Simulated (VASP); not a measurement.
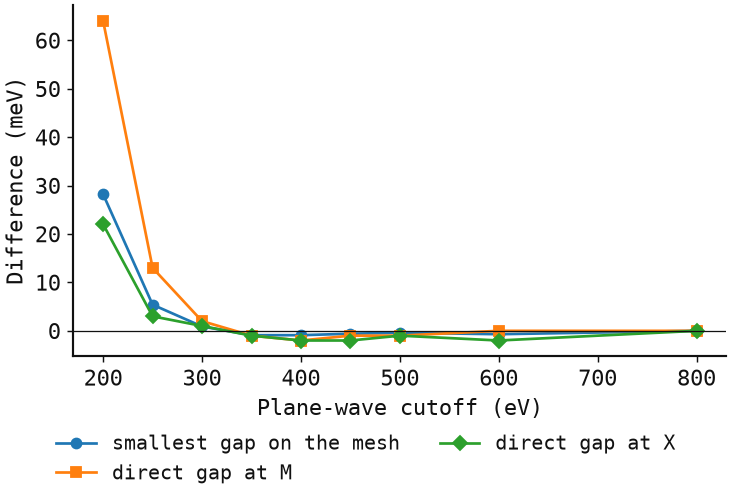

Gaps of Cu2WS4, space group P1, 7 atoms in the cell, atoms moved at random, drawn with an rms of 0.02 Å (a = 5.41 Å, b = 5.41 Å, c = 5.48 Å, α = 90.00°, β = 90.00°, γ = 90.00°) as the plane-wave cutoff is raised, all else fixed. The plot shows differences from the last run. In reduced coordinates of the cell that was run, M is (0.5, 0.5, 0) and X is (0, 0.5, 0). Method: PBE, VASP PAW PBE potentials, release 64 (W_sv, Cu, S), no spin polarisation, no spin-orbit coupling, 4×4×4 k mesh, Gaussian smearing of 0.02 eV (VASP 6.6.1).

**Which plane-wave cutoff is enough for 10 meV?**

The smallest gap on the mesh starts +28 meV from the last run and stays within 10 meV of it from 250 eV on. The direct gap at M starts +64 meV from the last run and stays within 10 meV of it from 300 eV on. The direct gap at X starts +22 meV from the last run and stays within 10 meV of it from 250 eV on.

```
plane-wave cutoff  smallest gap on the mesh (eV)  direct gap at M (eV)  direct gap at X (eV)
           200 eV                          1.433                 1.860                 1.873
           250 eV                          1.410                 1.809                 1.854
           300 eV                          1.406                 1.798                 1.852
           350 eV                          1.404                 1.795                 1.850
           400 eV                          1.404                 1.794                 1.849
           450 eV                          1.404                 1.795                 1.849
           500 eV                          1.404                 1.795                 1.850
           600 eV                          1.404                 1.796                 1.849
           800 eV                          1.405                 1.796                 1.851
```

Spin-orbit coupling is left out, which matters for W. LDA, GGA and most meta-GGA functionals understate gaps. The cell comes from a database of computed structures, and whether it is the stable form of this composition wasn't checked.

Cost: 9 timed runs behind this (PBE single point; inputs of 7 atoms) needed 48 s to 5.3 min of wall time each (median 98 s), on one MPI rank of Intel Xeon Platinum 8488C (Sapphire Rapids). Launch command: `mpirun -np 1 vasp_std > vasp.out`. The hosts were shared with other jobs.
